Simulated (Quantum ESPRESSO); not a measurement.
# Energy of YN along an even scaling of the cell

System: YN (Fm-3m, 2 atoms in the cell).
Method: Kohn-Sham DFT of a periodic cell, LDA, GBRV 1.5 LDA, no spin polarisation (Quantum ESPRESSO 7.5).

The 7 runs differ only in the geometry, by an even scaling of the cell at fixed fractional positions. The structure derives from an entry of the Crystallography Open Database.

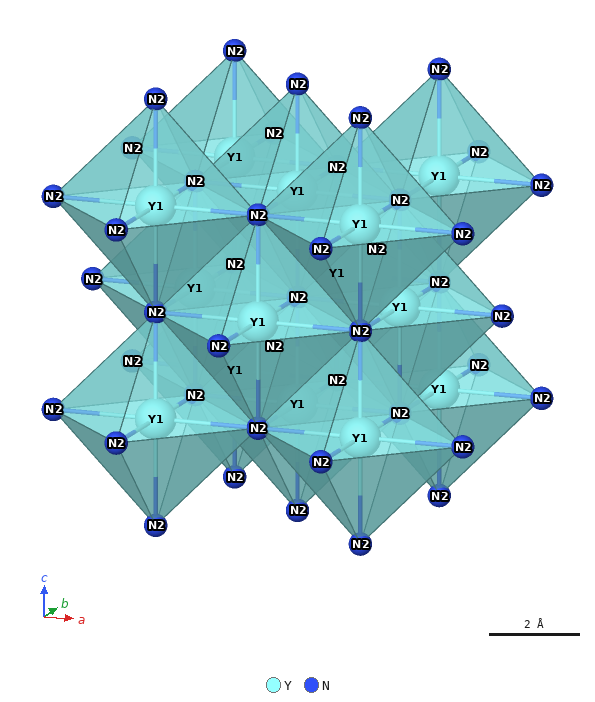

Figure 1. The structure of run 4 (polyhedral view of the cell 4 times as large as that of the calculation, set on its symmetry axes, seen slightly off an axis; polyhedra are completed across the faces of the cell; atoms are numbered from 1 in the order of the input). An atom can appear more than once, as a periodic image.

## Input of run 4
```
&CONTROL
  calculation = 'scf'
  prefix = 'pwscf'
  outdir = './tmp'
  pseudo_dir = './pseudo'
  tstress = .true.
  disk_io = 'nowf'
/
&SYSTEM
  ibrav = 0
  nat = 2
  ntyp = 2
  ecutwfc = 45
  ecutrho = 360
  nbnd = 14
  occupations = 'smearing'
  smearing = 'fd'
  degauss = 0.00367493
/
&ELECTRONS
  conv_thr = 4d-10
  electron_maxstep = 120
  mixing_beta = 0.5
/
ATOMIC_SPECIES
Y     88.9058 y_lda_v1.4.uspp.F.UPF
N     14.0070 n_lda_v1.2.uspp.F.UPF
CELL_PARAMETERS angstrom
   0.0000000000    2.4385000000    2.4385000000
   2.4385000000    0.0000000000    2.4385000000
   2.4385000000    2.4385000000    0.0000000000
ATOMIC_POSITIONS crystal
Y      0.0000000000    0.0000000000    0.0000000000
N      0.5000000000    0.5000000000    0.5000000000
K_POINTS automatic
9 9 9 0 0 0
```

Command:
```bash
OMP_NUM_THREADS=1 mpirun -n 2 pw.x -nk 2 -in pw.in > pw.out
```

Run 5 differs from it as follows:
```diff
-   0.0000000000    2.4385000000    2.4385000000
-   2.4385000000    0.0000000000    2.4385000000
-   2.4385000000    2.4385000000    0.0000000000
+   0.0000000000    2.4546494773    2.4546494773
+   2.4546494773    0.0000000000    2.4546494773
+   2.4546494773    2.4546494773    0.0000000000
```

## Results, with one run withheld

| run | volume per atom (Å³) | free energy per atom, from the lowest run given (meV) | pressure (GPa) | gap on the mesh (eV) |
| --- | --- | --- | --- | --- |
| 1 | 13.630 | 5.89 | 5.24 | 0.00 |
| 2 | 13.920 | 0.00 | 1.14 | 0.07 |
| 3 | 14.210 | 1.19 | −2.56 | 0.11 |
| 4 | 14.500 | 8.73 | −5.88 | 0.15 |
| 5 | 14.790 | ? | ? | ? |
| 6 | 15.080 | 40.33 | −11.54 | 0.21 |
| 7 | 15.370 | 63.28 | −13.94 | 0.24 |

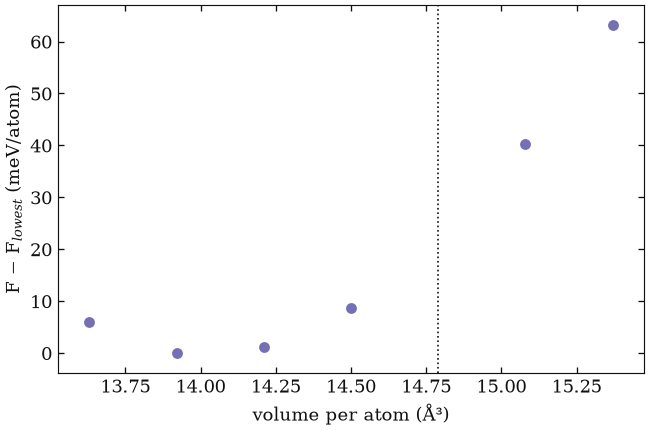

Figure 2. Free energy per atom of the runs given; the dotted line marks run 5.

What should run 5 give?

A cubic polynomial in V^(−2/3) (the Birch–Murnaghan form), fitted to the 6 runs given, misses them by under 0.01 meV per atom. With x = V^(−2/3) − 0.16871 Å⁻², it reads F = 6.3885 − 4033.2 x + 6.0177e+05 x² + 4.3741e+05 x³ (meV per atom). At run 5 it gives 21.97 meV per atom, and the run itself gives 21.95. The slope of the fit gives a pressure −dF/dV of −8.78 GPa there, and the run prints −8.86 GPa. The two needn't agree exactly: the fit is approximate, and the printed stress carries an error of its own. The fit has its minimum at 14.013 Å³ per atom, where V d²F/dV² gives 182 GPa: the bulk modulus at this level, since symmetry fixes the shape and the positions. The gap on the mesh goes, without turning, from 0.00 eV in run 1 to 0.24 eV in run 7; run 5 has 0.18 eV. These are gaps of this functional on this mesh, which can miss the band edges; they aren't the measured gap.

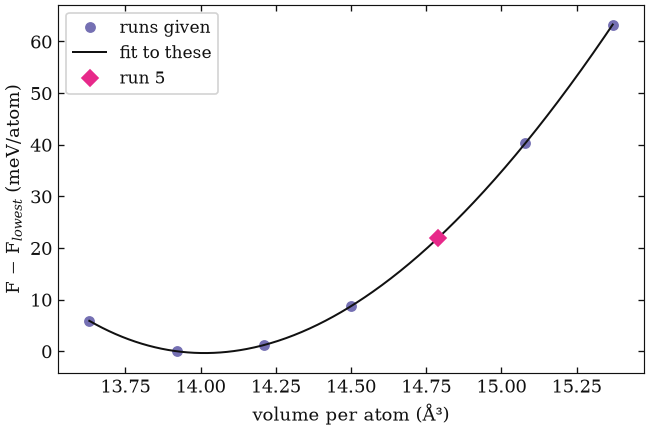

Figure 3. The fit and the withheld run.

## Some lines of the output (run 5)
```
[...]
     total energy              =    -112.94560550 Ry
     total energy              =    -113.11146415 Ry
     total energy              =    -113.24838027 Ry
     total energy              =    -113.25040127 Ry
     total energy              =    -113.25036724 Ry
     total energy              =    -113.25039120 Ry
     total energy              =    -113.25039190 Ry
     total energy              =    -113.25039214 Ry
     total energy              =    -113.25039217 Ry
     the Fermi energy is    11.7504 ev
!    total energy              =    -113.25039217 Ry
     The total energy is F=E-TS. E is the sum of the following terms:
     Computing stress (Cartesian axis) and pressure
          total   stress  (Ry/bohr**3)                   (kbar)     P=      -88.65
```

Time and hardware: 7 timed runs behind this (LDA single point; inputs of 2 atoms) took 4 to 4.4 s of wall time each (median 4.3 s), on 2 MPI ranks of Intel Xeon 6975P-C (Granite Rapids). The hosts were shared with other jobs.
